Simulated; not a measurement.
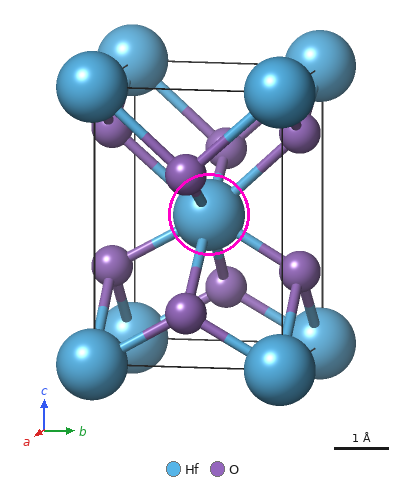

Shown here is a ball-and-stick view of the crystal, taken slightly off an axis. The lines enclose the unit cell; boundary atoms appear with their images.

The cell is given by a = 3.604 Å, b = 3.604 Å, c = 5.264 Å, α = 90.00°, β = 90.00°, γ = 90.00°.

Connected in the drawing: Hf–O up to 2.58 Å (cut-off distances).

> What ratio of elements does the structure have?

HfO$_{2}$. The cell holds 2 Hf, 4 O, counting shared atoms by their share.

> Give the element and the coordination of the marked atom.

It is a hafnium atom, bonded to eight O in a distorted cubic arrangement at about 2.0 to 2.5 Å.

> What kind of network do the bonds form?

The bonds build a three-dimensional framework.

Origin of the cell: a structure listed in the Materials Project. The cell was then strained or its atoms displaced on purpose. It was run through an electronic-structure code as a DFT input.

Time and hardware: the PBE single point behind this (6 atoms in its input) took 11 s of wall time on one thread of Arm Neoverse V2, with a peak memory of 0.36 GiB. The host was shared, so the time is rough. The program was a development build.
